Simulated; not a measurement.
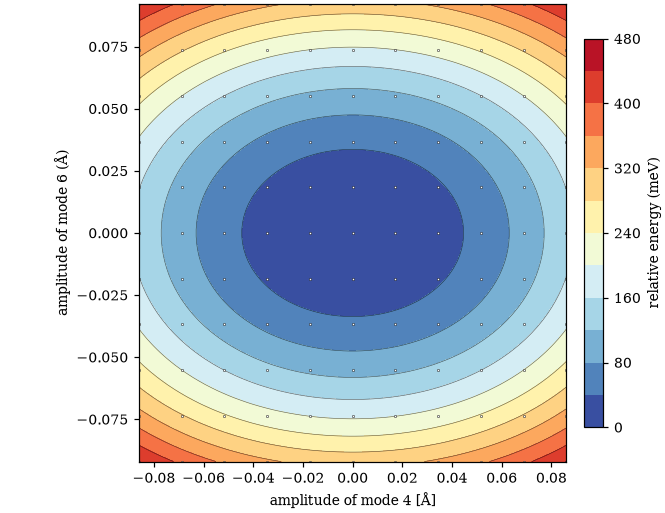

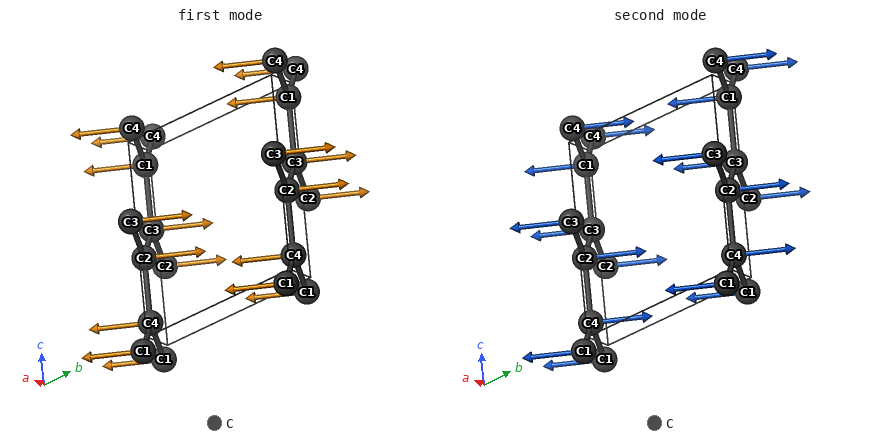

Energy landscape of C (Fmmm, No. 69; 4 atoms in the cell). The energy is mapped over two normal modes frozen in (zone-centre modes of the 4-atom cell of this scan, which folds in the wave vector (0, 0, 1/2) of the primitive cell). Coordinates scanned: (1) amplitude of mode 4 (478 cm⁻¹), largest displacement; (2) amplitude of mode 6 (633 cm⁻¹), largest displacement. Nothing is relaxed (the cell and all other modes fixed). Grid: 11 × 11 points; 36 points were computed and 85 follow by symmetry. Points are written as (first, second). All energies are given in meV per cell relative to the lowest grid point. Level of theory: DFT PBE+D3(BJ), scalar-relativistic, plane waves, PAW. Settings: cutoff 520 eV, k-mesh 14×10×8 in the order of the run's cell vectors, gaussian smearing 0.03 eV, no spin polarisation.

The picture shows filled contours, dots at the grid points. Between grid points the surface is interpolated. The second picture is the structure at the lowest point

Q: Summarise what can be read from the map.

A: The lowest grid point is at (0.000 Å, 0.000 Å). No other kind of well shows on this grid. The highest grid point, (−0.086 Å, −0.092 Å), lies 441 meV above the lowest.

The input of one point:

```yaml
crystal:
  lattice:
    - [-1.2327815062, 2.1341012746, 0.0]
    - [-1.2327815062, 0.0, -3.3978816559]
    - [-3.6983445185, -2.1341012746, 0.0]
  atoms:
    - { symbol: C, position: [0.2500448999, 0.0, 0.9166517] }
    - { symbol: C, position: [0.7500448999, 0.0, 0.4166517] }
    - { symbol: C, position: [0.2499551001, 0.0, 0.5833483] }
    - { symbol: C, position: [0.7499551001, 0.0, 0.0833483] }
basis:
  ecutwfc: 520.0
kpoints:
  mp_grid: { grid: [14, 10, 8] }
hamiltonian:
  xc: pbe
  pseudopotentials: { kind: paw, paw: { folder: soft_1 } }
  dispersion: d3bj
scf:
  occupations: { method: gaussian, width: 0.03 }
output:
  forces: true
  stress: true
  eigenvalues: true
```

The whole map (36 points run) took 5.1 min on 4 threads of Arm Neoverse V2, on a shared host.
